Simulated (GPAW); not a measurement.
System: fluorite-type CdF₂, space group Fm-3m (No. 225), 3 atoms in the primitive cell; cubic a = 5.388 Å. Starting point: LDA, the program's PAW data sets (release 1.2.1) made for this functional, no spin polarisation, no spin-orbit coupling, 4×4×4 k mesh, 600 eV cutoff, Fermi-Dirac smearing of 0.001 eV (GPAW). Many-body step: G0W0 with response cutoff 150 eV, frequency model plasmon pole and response bands 163, extrapolated in the response cutoff.

In LDA the smallest gap over these k points is 2.77 eV, with direct gaps of 3.22 eV at Γ and 7.80 eV at W.

What does G0W0 give?

Over the k points that were corrected, the smallest gap goes from 2.77 eV in LDA (W to Γ) to 5.52 eV in G0W0 (W to Γ), a change of +2.75 eV (+99 %). Counted from the valence top, the lowest empty level moves by +2.75 eV at Γ and +3.45 eV at W: a spread of 0.70 eV on a mean of 3.10 eV, so one scissor shift doesn't describe this level. Only two empty levels a point were corrected, so a higher one could drop under them. The top filled level also moves against the valence top, by −0.27 eV at Γ. The quasiparticle weight (renormalisation factor) lies between 0.78 and 0.86 for the top filled and first empty levels.

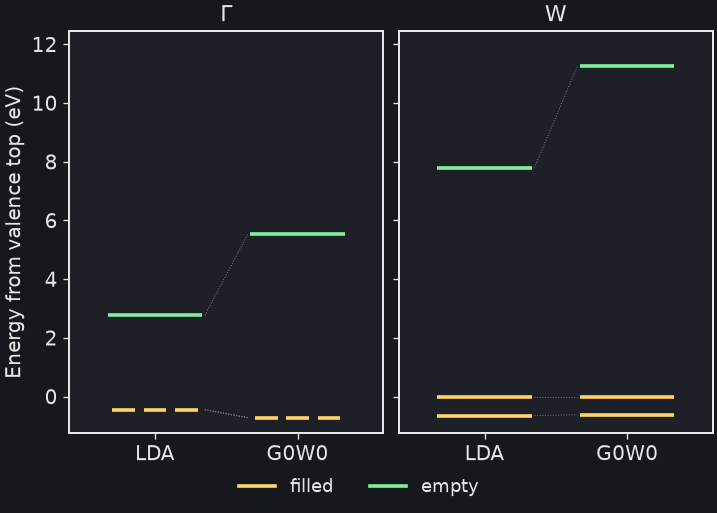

Levels at Γ and W in LDA and in G0W0, each set counted from its own valence top. Degenerate partners of corrected states are drawn at the same energy.

| k point | LDA direct gap (eV) | G0W0 direct gap (eV) |
| --- | --- | --- |
| Γ | 3.22 | 6.24 |
| W | 7.80 | 11.25 |

The k mesh is coarse (spacing up to 0.50 Å⁻¹), so the values aren't converged. The quasiparticle gap is taken among the few k points that were corrected. The long-wavelength limit can be off by several per cent where d states take part. The mesh is finite, so these values aren't fully converged.

Timing: a run of the GPAW calculation behind this (3 atoms in its input) took 5.2 min on one thread of Arm Neoverse V1. The host was shared with other jobs, which can slow a run.
